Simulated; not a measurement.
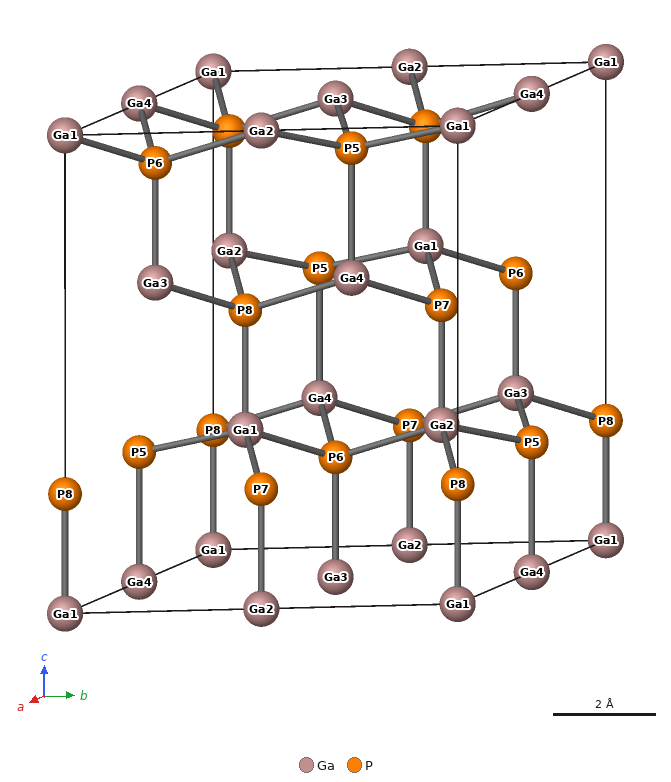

The structure as given in the input (ball-and-stick view of the cell 3 times as large as that of the calculation, set on its symmetry axes, seen slightly off an axis; atoms are numbered from 1 in the order of the input). Near neighbours in the crystal (not all of them lie inside the picture): Ga has 4 P at 2.32 to 2.58 Å; P has 4 Ga at 2.32 to 2.58 Å.

## GaP: a failed or faulty run and its cure

System: GaP (8 atoms in the cell).
Method of the first run: DFT, PBE, plane waves, PAW, no spin polarisation.

The structure derives from an entry of the Crystallography Open Database. The run did not end well. Text and figures count atoms from 1; the logs count them from 0 in places.

**The input, the first run**
```yaml
crystal:
  lattice:
    - [5.505073622, 0.0, 0.0]
    - [0.0, -5.505073622, 0.0]
    - [0.0, 0.0, -5.505073622]
  atoms:
    - { symbol: Ga, position: [0.0, 0.0, 0.0] }
    - { symbol: Ga, position: [0.5, 0.5, 0.0] }
    - { symbol: Ga, position: [0.5, 0.0, 0.5] }
    - { symbol: Ga, position: [0.0, 0.5, 0.5] }
    - { symbol: P, position: [0.7290247939, 0.7709752061, 0.7709752061] }
    - { symbol: P, position: [0.25, 0.25, 0.75] }
    - { symbol: P, position: [0.25, 0.75, 0.25] }
    - { symbol: P, position: [0.75, 0.25, 0.25] }
basis:
  ecutwfc: 420
kpoints:
  mp_grid: { grid: [6, 6, 6] }
hamiltonian:
  xc: pbe
scf:
  occupations: { method: gaussian, width: 0.05 }
  max_iter: 5
output:
  forces: true
  eigenvalues: true
  stress: true
```

Launched with:
```bash
dft run input.yaml --threads 1 --pin off --max-ram 2560MiB --backend cpu --events-out ev --progress --plain --runs-dir out
```

Hardware: 1 thread of Intel Xeon @ 2.50GHz (Skylake/Cascade Lake), 12 GiB of memory available, shared host.

**Output, shortened to warnings, some set-up lines, iterations and results (the first run)**
```
Error: did not converge after 5 iterations: dr2 = 2.00e-5 (threshold 1.00e-7), under the density mixer `msr1`, which `scf.mixing.algorithm: auto` chose by the deck's other keys (type `scf.mixing.algorithm: msr1` to keep it); raise `scf.max_iter`, which need not help a stalled SCF, or adjust the mixing (`scf.mixing`) or, under a smearing, its width (`scf.occupations.width`, in either direction: …
Basis set: ecut = 420 eV, 3239 PW (Γ), exchange–correlation on 80×80×80 points (8 copies of the dense FFT grid, shifted against one another)
Symmetry: 6 space group operations
k-points: 32 of 216 (time reversal used)
Initial density: superposition of atomic densities (neutral atoms: chi_scale 0, normalization atom), corrected by the library's trained network
[...]
SCF iter   1: F=—  HF=-18158.058244 eV  |F-HF|=—  |Δ(HF+E_count)|=         —  Δρ=1.49e-3  dr2=5.94e-3  ethr=1.77e-3  ⟨swp⟩=8.2  Hψ=6210  notcnv=0
SCF iter   2: F=—  HF=-18158.050541 eV  |F-HF|=—  |Δ(HF+E_count)|=   7.70e-3  Δρ=1.10e-3  dr2=1.96e-3  ethr=8.25e-6  ⟨swp⟩=3.0  Hψ=3040  notcnv=0  defer=33
SCF iter   3: F=—  HF=-18158.050270 eV  |F-HF|=—  |Δ(HF+E_count)|=   2.71e-4  Δρ=4.66e-4  dr2=6.09e-4  ethr=2.72e-6  ⟨swp⟩=5.8  Hψ=6999  notcnv=0
SCF iter   4: F=—  HF=-18158.050442 eV  |F-HF|=—  |Δ(HF+E_count)|=   1.72e-4  Δρ=2.29e-4  dr2=1.70e-4  ethr=8.46e-7  ⟨swp⟩=4.1  Hψ=6300  notcnv=0
SCF iter   5: F=—  HF=-18158.050492 eV  |F-HF|=—  |Δ(HF+E_count)|=   5.09e-5  Δρ=1.19e-4  dr2=2.00e-5  ethr=2.37e-7  ⟨swp⟩=7.4  Hψ=7374  notcnv=0
automatic band count: iteration 5 solves 44 bands in place of 43: the SCF can't look for a level among the bands left out, or has no iteration left to take one in, so it keeps every band
[...]
```

> What should be changed in this input?

The input was spoiled on purpose: too few SCF iterations. The cap is below what the field needs. The run did not converge: “did not converge after 5 iterations: dr2 = 2.00e-5 (threshold 1.00e-7), under the density mixer `msr1`, which `scf.mixing.algorithm: auto` chose by the deck's other keys (type `scf.mixing.algorithm: msr1` to keep it) …” Its last values aren't those of a finished run. Likely cause: The residual was still falling when the limit of 5 iterations cut the run off.

A run of the same system that converges differs from this input as follows (lines with − go, lines with + come):
```diff
-  max_iter: 5
```

**Output, shortened to warnings, some set-up lines, iterations and results (the second run)**
```
Basis set: ecut = 420 eV, 3239 PW (Γ), exchange–correlation on 80×80×80 points (8 copies of the dense FFT grid, shifted against one another)
Symmetry: 6 space group operations
k-points: 32 of 216 (time reversal used)
Initial density: superposition of atomic densities (neutral atoms: chi_scale 0, normalization atom), corrected by the library's trained network
[...]
SCF iter   1: F=—  HF=-18158.058244 eV  |F-HF|=—  |Δ(HF+E_count)|=         —  Δρ=1.49e-3  dr2=5.94e-3  ethr=1.77e-3  ⟨swp⟩=8.2  Hψ=6210  notcnv=0
SCF iter   2: F=—  HF=-18158.050541 eV  |F-HF|=—  |Δ(HF+E_count)|=   7.70e-3  Δρ=1.10e-3  dr2=1.96e-3  ethr=8.25e-6  ⟨swp⟩=3.0  Hψ=3040  notcnv=0  defer=33
SCF iter   3: F=—  HF=-18158.050270 eV  |F-HF|=—  |Δ(HF+E_count)|=   2.71e-4  Δρ=4.67e-4  dr2=6.10e-4  ethr=2.72e-6  ⟨swp⟩=2.0  Hψ=2215  notcnv=0  defer=20
SCF iter   4: F=—  HF=-18158.050442 eV  |F-HF|=—  |Δ(HF+E_count)|=   1.72e-4  Δρ=2.28e-4  dr2=1.69e-4  ethr=8.48e-7  ⟨swp⟩=2.2  Hψ=1606  notcnv=0  defer=20
SCF iter   5: F=—  HF=-18158.050527 eV  |F-HF|=—  |Δ(HF+E_count)|=   8.48e-5  Δρ=1.18e-4  dr2=1.93e-5  ethr=2.35e-7  ⟨swp⟩=2.0  Hψ=1825  notcnv=0  defer=20
SCF iter   6: F=—  HF=-18158.050507 eV  |F-HF|=—  |Δ(HF+E_count)|=   1.95e-5  Δρ=2.58e-5  dr2=1.03e-6  ethr=2.68e-8  ⟨swp⟩=2.0  Hψ=2472  notcnv=0  defer=20
SCF iter   7: F=—  HF=-18158.050507 eV  |F-HF|=—  |Δ(HF+E_count)|=   1.35e-7  Δρ=1.21e-5  dr2=1.33e-7  ethr=1.43e-9  ⟨swp⟩=2.0  Hψ=2463  notcnv=0  defer=20
SCF iter   8: F=-18158.050507 eV  HF=-18158.050507 eV  |F-HF|=2.31e-8  |Δ(HF+E_count)|=   6.16e-9  Δρ=2.65e-6  dr2=7.01e-9  ethr=1.39e-10  ⟨swp⟩=9.8  Hψ=6241  notcnv=0
SCF 1 converged in 8 iterations: F = -18158.050507 eV  dr2 = 7.01e-9
SCF converged after 8 iterations
Free energy (F): -18158.050507 eV
Harris-Foulkes:  -18158.050507 eV  (|F-HF|=2.31e-8)
Internal energy: -18158.050507 eV  (E = F + TS)
E sigma→0 (E₀):  -18158.050507 eV
Fermi energy:    7.517852 eV
--- Per-component energies (eV) ---
  E_band       = -255.336817
  E_kinetic    = 741.739718
  E_local      = -8884.761214  (includes V_loc(G=0)·N_el)
  E_nonlocal   = 1835.281922
  E_hartree    = 4101.608164
  E_xc         = -521.333826
  E_vxc        = -473.743580  (∫ρ·V_xc dr)
  E_paw        = -10234.016743  (= ΣΔE_a)
  E_vpaw       = -1677.071771  (= ΣTr[D̂ρ^β])
  E_aug_tail   = -0.000349  (compensation charges beyond the density's cutoff)
  E_ewald      = -5196.568180
  E_smearing   = -0.000000  (= −TS)
  E_closure    = 0.000000  (closes the sum)
  Σ components = -18158.050507   (vs F -18158.050507, Δ=0.00e0)
--- Forces (eV/Å), atoms counted from 1 ---
  atom   1  Ga     0.18367704    -0.25298930    -0.25298930
  atom   2  Ga    -0.25298930     0.18367704    -0.25298930
  atom   3  Ga    -0.25298930    -0.25298930     0.18367704
  atom   4  Ga    -0.43724641    -0.43724641    -0.43724641
  atom   5  P      0.98811193     0.98811193     0.98811193
  atom   6  P     -0.13442349    -0.13442349     0.04028918
  atom   7  P     -0.13442349     0.04028918    -0.13442349
  atom   8  P      0.04028918    -0.13442349    -0.13442349
  max |Σ_I F_I| component: 6.17e-6 eV/Å
--- Stress (GPa, compression-positive) ---
        0.347473      -0.540398      -0.540398
       -0.540398       0.347473      -0.540398
       -0.540398      -0.540398       0.347473
  P = ⅓ Tr σ = 0.3475 GPa (3.475 kbar)
```

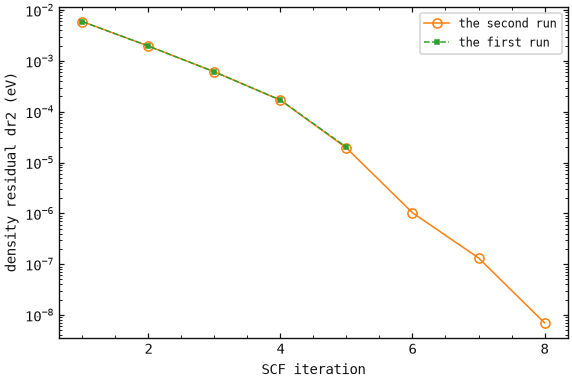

Convergence of the two runs: density residual dr2 against the SCF iteration. The second run takes 8 iterations in all, and the first run stops after 5.

**The two runs side by side**

```tsv
quantity	the first run	the second run
outcome	not converged	converged
free energy per atom (eV)	–	−2269.7563
gap on the mesh (eV)	–	1.29
pressure (GPa)	–	0.35
volume per atom (Å³)	–	20.85
largest force (eV/Å)	–	1.711
SCF iterations	–	8
irreducible k-points	–	32
plane waves at Γ	–	3239
wall time (shared host)	35 s	23 s
```
